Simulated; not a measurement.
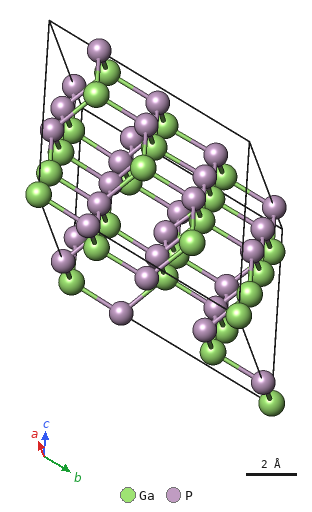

A defect cell of composition Ga₁₅P₁₆ (cell charge −1), before the relaxation. The picture is a ball-and-stick view of the cell of the calculation, seen from a free direction.

Method: DFT PBEsol, scalar-relativistic, plane waves, PAW.

Input
```yaml
crystal:
  lattice:
    - [-5.4384489043, 5.4384489043, -5.4384489043]
    - [-5.4384489043, -5.4384489043, 5.4384489043]
    - [5.4384489043, 5.4384489043, 5.4384489043]
  atoms:
    - { symbol: Ga, position: [0.0035783274, 0.497707591, 0.4999650444] }
    - { symbol: Ga, position: [0.0033582525, 0.2496862812, 0.7479127558] }
    - { symbol: Ga, position: [0.7496332869, 0.7496258269, 0.4999665218] }
    - { symbol: Ga, position: [0.7438923515, 0.495937064, 0.7461346966] }
    - { symbol: Ga, position: [0.7496794445, 0.2496595086, -3.49281e-05] }
    - { symbol: Ga, position: [0.4977310644, 0.0035369262, 0.4999717625] }
    - { symbol: Ga, position: [0.4958586277, 0.743829201, 0.74613365] }
    - { symbol: Ga, position: [0.4960568919, 0.4960189898, -0.0057880588] }
    - { symbol: Ga, position: [0.4976742898, 0.2497030382, 0.2538137698] }
    - { symbol: Ga, position: [0.24974916, 0.0034013983, 0.7479123611] }
    - { symbol: Ga, position: [0.2496545042, 0.7496332639, -2.6926e-05] }
    - { symbol: Ga, position: [0.2497491486, 0.497724622, 0.2537941462] }
    - { symbol: Ga, position: [0.0018023109, 0.0017809669, 0.0057450788] }
    - { symbol: Ga, position: [0.0017470571, 0.7554294096, 0.2520329447] }
    - { symbol: Ga, position: [0.7554670715, 0.0018042745, 0.2520066903] }
    - { symbol: P, position: [0.0102759341, 0.0115416234, 0.2622504604], spin: 0.5 }
    - { symbol: P, position: [0.7495221332, 0.2497655408, 0.25106815] }
    - { symbol: P, position: [0.7494919159, 0.000720662, 0.4999231366] }
    - { symbol: P, position: [0.4986115266, 0.4985875518, 0.2486618344] }
    - { symbol: P, position: [0.4862375243, 0.2506655631, 0.4992999749], spin: 0.5 }
    - { symbol: P, position: [0.498657874, -0.0015897123, 0.7488715027] }
    - { symbol: P, position: [0.2497371581, 0.7495444588, 0.2510849161] }
    - { symbol: P, position: [0.2498675913, 0.4860390517, 0.5003497206], spin: 0.5 }
    - { symbol: P, position: [0.2493123868, 0.2472700443, 0.7377685279], spin: 0.5 }
    - { symbol: P, position: [0.2497632337, 0.0007492222, -0.000197754] }
    - { symbol: P, position: [0.000756048, 0.7495018835, 0.500004541] }
    - { symbol: P, position: [-0.0015700358, 0.4986270638, 0.7488493134] }
    - { symbol: P, position: [0.0008129703, 0.2497636525, -0.0001746734] }
    - { symbol: P, position: [0.7498981678, 0.7499253627, 0.7512745924] }
    - { symbol: P, position: [0.7499434535, 0.5009448408, 0.0001101497] }
    - { symbol: P, position: [0.5009391781, 0.7499083907, 0.0001417814] }
  host:
    lattice:
      - [0.0, 2.7192244521, 2.7192244521]
      - [2.7192244521, 0.0, 2.7192244521]
      - [2.7192244521, 2.7192244521, 0.0]
    atoms:
      - { symbol: Ga, position: [0.0, 0.0, 0.0] }
      - { symbol: P, position: [0.25, 0.25, 0.25] }
total_charge: -1
basis:
  ecutwfc: 420
  xc_grid: 2
kpoints:
  mp_grid: { grid: [2, 2, 2], shift: [0.5, 0.5, 0.5] }
hamiltonian:
  xc: pbesol
scf:
  occupations: { method: gaussian, width: 0.02 }
  lower_state_search: "off"
output:
  forces: true
  stress: false
  eigenvalues: true
  populations: true
  charged_corrections:
    defect_position: [0.25, 0.25, 0.5]
    epsilon: [[12.621, 0.0, 0.0], [0.0, 12.621, 0.0], [0.0, 0.0, 12.621]]
  write_density: true
  write_potential: true
  elf: true
  volumetric_format: npy
magnetization:
  spin_polarized: true
relax:
  adjacent_minimum: "off"
  f_tol: 0.03
  max_steps: 40
```

Command:
```bash
dft run input.yaml --threads 8 --pin off --max-ram 16384MiB --backend cpu --events-out ev --progress --plain --runs-dir out
```

### Predict the outcome.

After 4 geometry steps the energy has fallen by 26.7 meV per cell of the calculation. The largest force component goes from 0.2 to 0.0079 eV/Å. The largest move is that of P24, 0.046 Å along [−1 0 −2]. By element the largest moves are P 0.046 Å, Ga 0.034 Å. The cell stays as it was. Among the contacts that change: Ga12–P23 2.361 → 2.345 Å, Ga6–P20 2.368 → 2.352 Å, Ga10–P24 2.332 → 2.346 Å, Ga10–P21 2.358 → 2.369 Å.

History of the run:

```json
{"step": "0", "E − E(0), meV/atom": "0.00", "largest force component, eV/Å": "0.1960"}
{"step": "1", "E − E(0), meV/atom": "-0.76", "largest force component, eV/Å": "0.0682"}
{"step": "2", "E − E(0), meV/atom": "-0.85", "largest force component, eV/Å": "0.0127"}
{"step": "3", "E − E(0), meV/atom": "-0.86", "largest force component, eV/Å": "0.0118"}
{"step": "4", "E − E(0), meV/atom": "-0.86", "largest force component, eV/Å": "0.0079"}
```

Limits of the set-up: the cell is charged, on a uniform background, and energies carry no finite-size correction.

Timing: the PBEsol relaxation behind this (31 atoms in its input) took 2.6 min on 8 threads of Arm Neoverse V2, with a peak memory of 3.8 GiB. The machine was shared, and the program was a development build.
